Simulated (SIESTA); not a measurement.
# WS₂: 7 runs along one coordinate

System: WS₂ (R3m, 3 atoms in the cell).
Method: Kohn-Sham DFT of a periodic cell, PBE, PseudoDojo 0.4 standard, converted to PSML, no spin polarisation (SIESTA 5.4.2).

The 7 runs differ only in the geometry, by an even scaling of the cell at fixed fractional positions. The structure derives from an entry of the Crystallography Open Database.

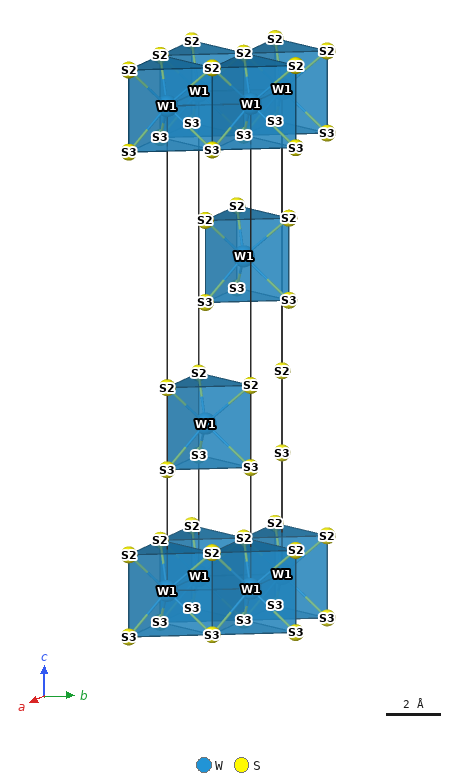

Figure 1. The structure of run 4 (polyhedral view of the cell 3 times as large as that of the calculation, set on its symmetry axes, seen slightly off an axis; polyhedra are completed across the faces of the cell; atoms are numbered from 1 in the order of the input).

## Input of run 4
```
SystemName                      Tungstenite
SystemLabel                     WS2
NumberOfSpecies                 2
NumberOfAtoms                   3
%block ChemicalSpeciesLabel
  1  74 W
  2  16 S
%endblock ChemicalSpeciesLabel

LatticeConstant                 1.0 Ang
%block LatticeVectors
     1.5790000000     0.9116360751     6.1633333333
    -1.5790000000     0.9116360751     6.1633333333
     0.0000000000    -1.8232721501     6.1633333333
%endblock LatticeVectors
AtomicCoordinatesFormat         Fractional
%block AtomicCoordinatesAndAtomicSpecies
     0.0000000000     0.0000000000     0.0000000000  1  W
     0.5810000000     0.5810000000     0.5810000000  2  S
     0.7503000000     0.7503000000     0.7503000000  2  S
%endblock AtomicCoordinatesAndAtomicSpecies

%block kgrid.MonkhorstPack
   10   0   0  0.0
    0  10   0  0.0
    0   0  10  0.0
%endblock kgrid.MonkhorstPack
XC.Functional                   GGA
XC.Authors                      PBE
PAO.BasisSize                   DZP
PAO.EnergyShift                 0.003 Ry
Mesh.Cutoff                     800 Ry
OccupationFunction              FD
ElectronicTemperature           0.05 eV
MaxSCFIterations                120
SCF.MustConverge                false
SCF.Mixer.Method                Pulay
SCF.Mixer.Weight                0.25
SCF.Mixer.History               8
SCF.DM.Tolerance                5.0e-05
SCF.H.Tolerance                 1.0e-03 eV
WriteForces                     true
Charge.Mulliken                 end
Charge.Hirshfeld                end
Charge.Voronoi                  end
SaveRho                         true
SaveElectrostaticPotential      true
%block PAO.Basis
  W 5
  n=5 0 2
    3.045 0.000
  n=6 0 2
    7.641 0.000
  n=5 1 2
    3.655 0.000
  n=6 1 1
    7.641
  n=5 2 2
    6.655 0.000
%endblock PAO.Basis
```

Command:
```bash
siesta < WS2.fdf > WS2.out 2>&1
```

Run 6 has the same physical settings and fractional positions; its lattice vectors (Å) are:
```
   1.599779    0.923633    6.244439
  -1.599779    0.923633    6.244439
   0.000000   -1.847265    6.244439
```

## Results, with one run withheld

| run | volume per atom (Å³) | free energy per atom, from the lowest run given (meV) | pressure (GPa) | gap on the mesh (eV) |
| --- | --- | --- | --- | --- |
| 1 | 16.679 | 110.41 | 20.98 | 1.08 |
| 2 | 17.034 | 69.43 | 16.12 | 1.10 |
| 3 | 17.389 | 38.70 | 11.71 | 1.12 |
| 4 | 17.744 | 17.29 | 7.71 | 1.14 |
| 5 | 18.099 | 4.24 | 4.15 | 1.15 |
| 6 | 18.454 | ? | ? | ? |
| 7 | 18.809 | 0.00 | −2.01 | 1.17 |

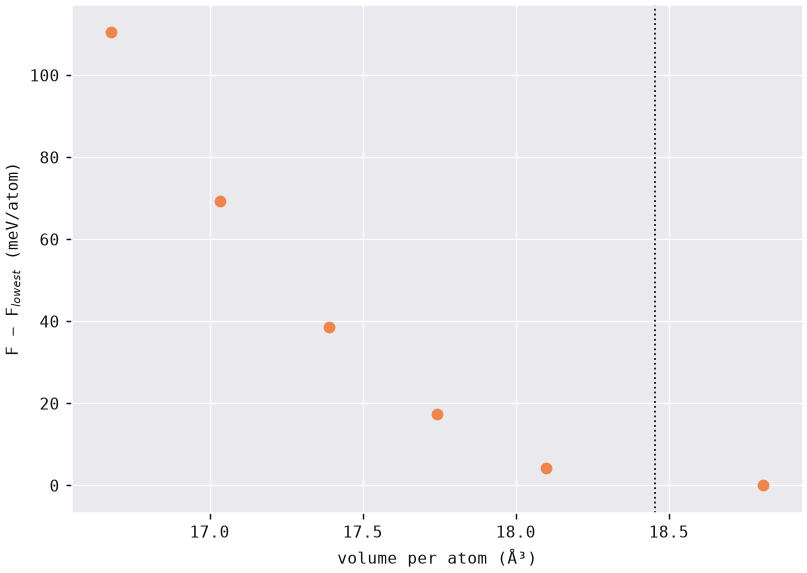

Figure 2. Free energy per atom of the runs given; the dotted line marks run 6.

What should run 6 give?

A cubic polynomial in V^(−2/3) (the Birch–Murnaghan form), fitted to the 6 runs given, misses them by at most 0.02 meV per atom. With x = V^(−2/3) − 0.14778 Å⁻², it reads F = 24.775 + 10315 x + 1.0155e+06 x² + 1.2385e+06 x³ (meV per atom). At run 6 it gives −1.29 meV per atom, and the run itself gives −1.29. The slope of the fit gives a pressure −dF/dV of 0.90 GPa there, and the run prints 0.91 GPa. The fit has its minimum at 18.560 Å³ per atom, where V d²F/dV² gives 156 GPa. Cell shape and fractional positions are held, so this is the stiffness under even scaling; the relaxed bulk modulus wasn't computed and can be far lower in a crystal of layers, chains or molecules like this one. The gap on the mesh goes, without turning, from 1.08 eV in run 1 to 1.17 eV in run 7; run 6 has 1.16 eV. These are gaps of this functional on this mesh, which can miss the band edges; they aren't the measured gap.

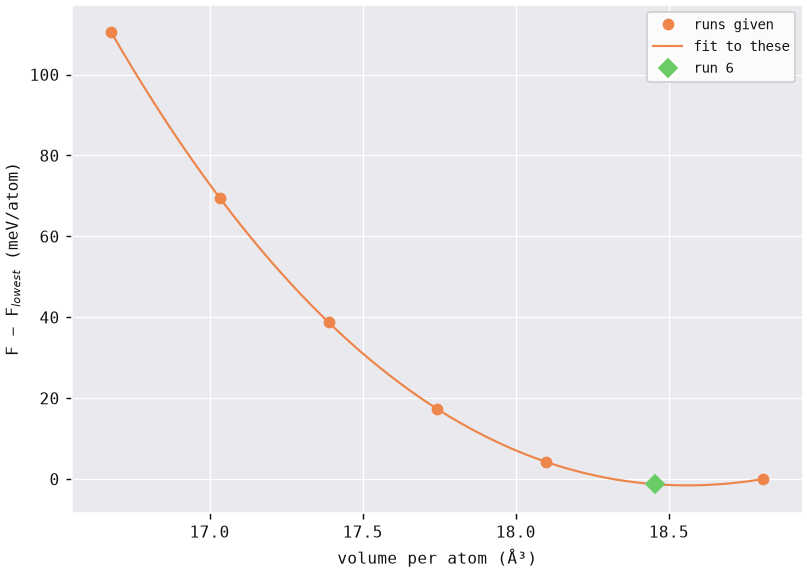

Figure 3. The fit and the withheld run.

## Some lines of the output (run 6)
```
[...]
outcell: Cell volume (Ang**3)        :     55.3610
stepf: Fermi-Dirac step function
siesta: Etot    =     -2660.671633
siesta: FreeEng =     -2660.671633
        iscf     Eharris(eV)        E_KS(eV)     FreeEng(eV)     dDmax    Ef(eV) dHmax(eV)
siesta: E_KS(eV) =            -2666.1634
siesta: E_KS - E_eggbox =     -2666.1634
siesta: Etot    =     -2666.163391
siesta: FreeEng =     -2666.163391
siesta:         Fermi =      -4.047635
siesta: Cell volume =         55.360994 Ang**3
    Orbital volume contribution        =           2.323284 eV
```

Notes: Points of doubt noted for this run: mulliken charges of long orbitals. Spin–orbit coupling is left out, which matters for W. With a small basis of atomic orbitals these values can differ much from converged plane-wave results.

Run times: 6 of the runs behind this (PBE single point; inputs of 3 atoms) took 4.1 to 4.8 min of wall time each (median 4.3 min), on one thread of Intel Xeon at 2.7 GHz. The hosts were shared, so the times are rough.
